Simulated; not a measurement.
Input

```
crystal:
  lattice:
    - [2.4043544254, 1.3881546747, 4.3744828318]
    - [-2.4043544254, 1.3881546747, 4.3744828318]
    - [0.0, -2.7763093495, 4.3744828317]
  atoms:
    - { symbol: Al, position: [0.8521479318, 0.8521479318, 0.8521479318] }
    - { symbol: Al, position: [0.6478520682, 0.6478520682, 0.6478520682] }
    - { symbol: Al, position: [0.1478520682, 0.1478520682, 0.1478520682] }
    - { symbol: Al, position: [0.3521479318, 0.3521479318, 0.3521479318] }
    - { symbol: O, position: [0.0561765927, 0.4438234073, 0.75] }
    - { symbol: O, position: [0.75, 0.0561765927, 0.4438234073] }
    - { symbol: O, position: [0.4438234073, 0.75, 0.0561765927] }
    - { symbol: O, position: [0.9438234073, 0.5561765927, 0.25] }
    - { symbol: O, position: [0.25, 0.9438234073, 0.5561765927] }
    - { symbol: O, position: [0.5561765927, 0.25, 0.9438234073] }
basis:
  ecutwfc: 420
kpoints:
  mp_grid: { grid: [6, 6, 6] }
hamiltonian:
  xc: pbe
scf:
  occupations: { method: gaussian, width: 0.05 }
output:
  forces: true
  stress: true
  eigenvalues: true
  write_density: true
  write_potential: true
  elf: true
  volumetric_format: npy
```

Run with:

```sh
dft run input.yaml --threads 2 --pin off --max-ram 5120MiB --backend cpu --events-out ev --progress --plain --runs-dir out
```

Below, planes, directions and counts refer to the conventional cell (a = 4.81 Å, b = 4.81 Å, c = 13.12 Å, α = 90.00°, β = 90.00°, γ = 120.00°).

Space group R-3c.

Level of theory: DFT PBE, scalar-relativistic, plane waves, PAW.

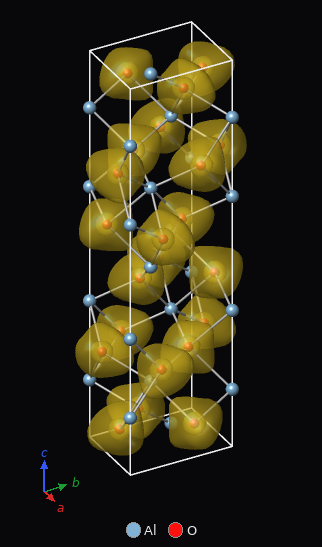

Al2O3. Isosurface of the electron localisation function at 0.7 (yellow), seen slightly off an axis. Only the valence region is drawn (cores and ρ < 0.01 e/Å³ removed). Sticks mark near contacts.

Question: Identify the bonds, lone pairs and shells in this picture.

Answer: The ELF exceeds this value in 18 regions on O in which the atom's valence shell and bonds are merged, counted in one cell of 30 atoms. Regions shared between cells count once.

Values along some short contacts:
Al–O (1.87 Å): the ELF peaks at about 0.85 in the valence shell of O, 0.7 Å from its nucleus, and is about 0.80 at the midpoint. Al–O (1.99 Å): the ELF peaks at about 0.85 in the valence shell of O, 0.7 Å from its nucleus, and is about 0.75 at the midpoint.

Question: Metal or insulator at this level of theory?

Answer: It is gapped, with a Kohn–Sham gap of 5.9 eV on the k-point mesh (the band edges may lie off the mesh, which would make the gap smaller).

Cost: the PBE single point behind this (10 atoms in its input) took 4 s on 2 threads of Arm Neoverse V2, with a peak memory of 0.38 GiB. The host was shared with other jobs. The program was a development build.
